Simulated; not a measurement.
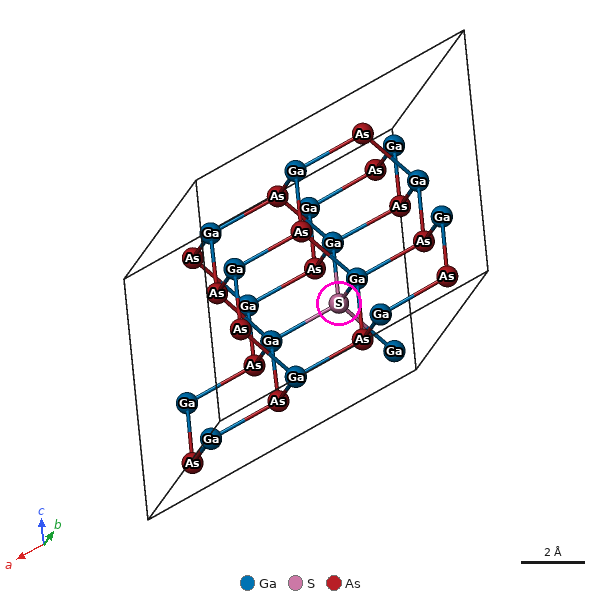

Crystal structure, ball-and-stick style, seen from a general direction. Thin lines show the supercell, with boundary atoms drawn in all their periodic places. The host is GaAs, in a cell of 32 sites, and the cell carries a charge of +1. A ring marks the defect's site.

**Identify the point defect.**

Sulfur on an arsenic site (a substitutional impurity). It is bonded to four Ga in a tetrahedral arrangement at about 2.5 Å.

The atoms were relaxed in the host's cell with DFT PBEsol, scalar-relativistic, plane waves, PAW.

Timing: the PBEsol relaxation behind this (32 atoms in its input) took 7.9 min of wall time on 4 threads of Arm Neoverse V2, with a peak memory of 4.7 GiB. The machine was shared, so the time is rough. The program was a development build.
